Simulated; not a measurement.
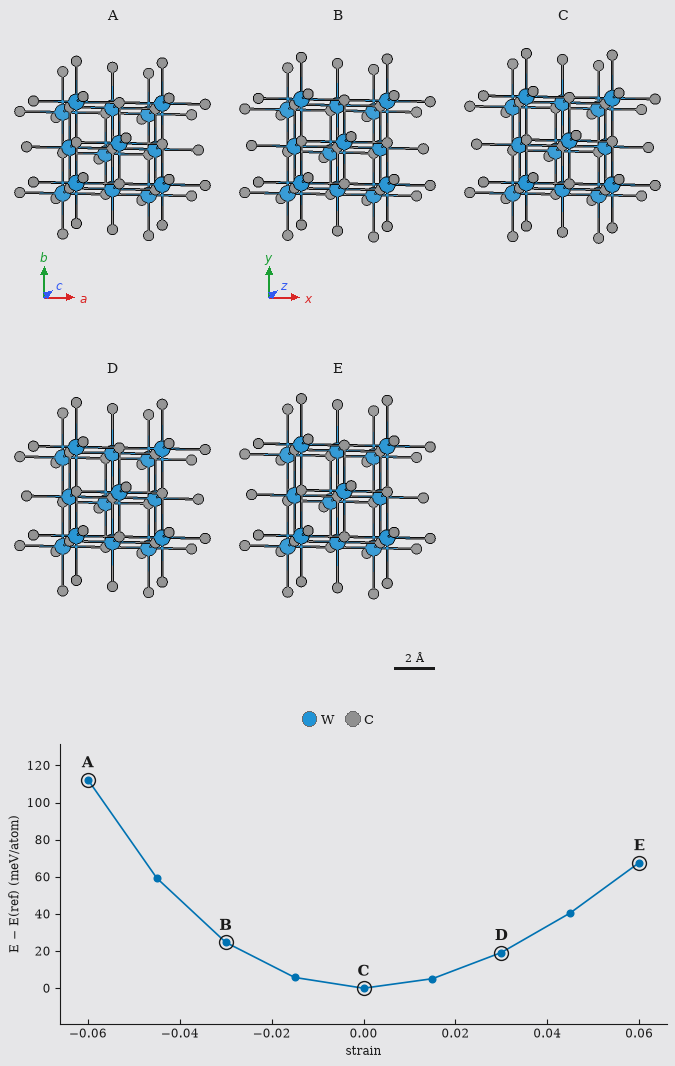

Energy scan for solid WC (Fm-3m), in which the cell is strained along y alone, with the atoms kept at their fractional coordinates. x, y and z are the Cartesian axes of the input. The lettered frames are marked on the plot. A ball-and-stick model of the conventional cell (4 times the calculation's cell), seen along the c axis, with a slight tilt. Lengths and directions refer to the drawn axes.

Method: DFT PBE, scalar-relativistic, plane waves, PAW. Settings: plane-wave cutoff 420 eV; k-point mesh 24 × 24 × 24; occupations gaussian; smearing width 0.15 eV; no spin polarisation. Energies (free energies at the smearing named) are counted from the relaxed crystal.

### What does the scan show?

The lowest computed point lies at the strain 0.00 (0.0 meV/atom). The curvature at zero strain, (1/V) d²E/dε², is about 740 GPa; it is C₂₂ with clamped ions. The distortion takes the space group from Fm-3m to I4/mmm. At the strain −0.06 the cell of the drawing goes b 4.380 → 4.117 Å.

Time and hardware: 9 of the runs behind this (PBE single point; inputs of 2 atoms) took 9.6 to 30 s of wall time each (median 23 s), on one thread of Arm Neoverse V1. The hosts were shared, and the program was a development build.
